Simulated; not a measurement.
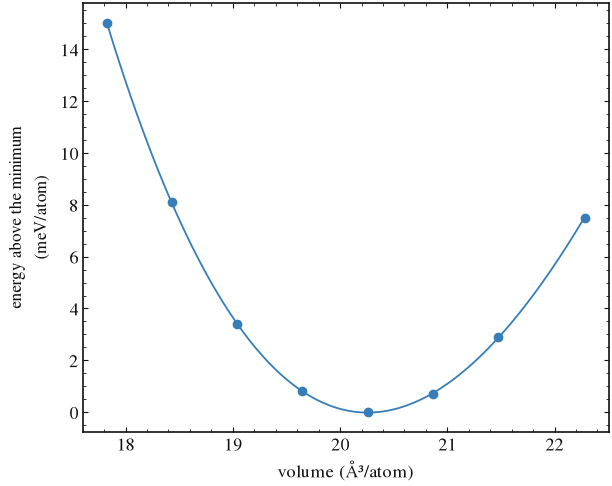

The plot gives the computed energy above the minimum against volume for Li, space group P6/mmm (No. 191).

Structure:
```
Li
1.0
     4.92421    0.00000    0.00000
    -2.46210    4.26449    0.00000
     0.00000    0.00000    2.89379
Li
3
Direct
  0.00000 0.00000 0.00000
  0.66667 0.33333 0.50000
  0.33333 0.66667 0.50000
```

How it was computed, with an electronic-structure code: third-order Birch-Murnaghan fit to density functional energies at scaled volumes of the given relaxed cell, shape and atoms relaxed at each volume (as far as symmetry leaves them free); energies count from the fitted minimum; plane waves with PAW datasets, Γ-centred k mesh. Level: PBE, no spin polarisation.

- wave cutoff: 420 eV
- k mesh: 12×12×14
- occupations: Gaussian
- smearing width: 0.1 eV

From this curve and the settings, what does the calculation give for the pressure at the same points?

The pressure falls from 2.17 GPa at volume 17.825 Å³/atom to −1.11 GPa at 22.281 Å³/atom, and changes sign near 20.26 Å³/atom.

| volume (Å³/atom) | pressure (GPa) |
| --- | --- |
| 17.825 | 2.17 |
| 18.433 | 1.52 |
| 19.040 | 0.94 |
| 19.648 | 0.44 |
| 20.256 | 0.00 |
| 20.863 | −0.38 |
| 21.471 | −0.72 |
| 22.281 | −1.11 |

Wall times with 3 atoms in the input, where recorded: PBE fixed-volume relaxation (7 runs), 6.9 to 8.1 s each; PBE cell relaxation, 15 s. They ran on one thread of Arm Neoverse V2. Each time covers all that its run computed. The hosts were shared with other jobs. The program was a development build.
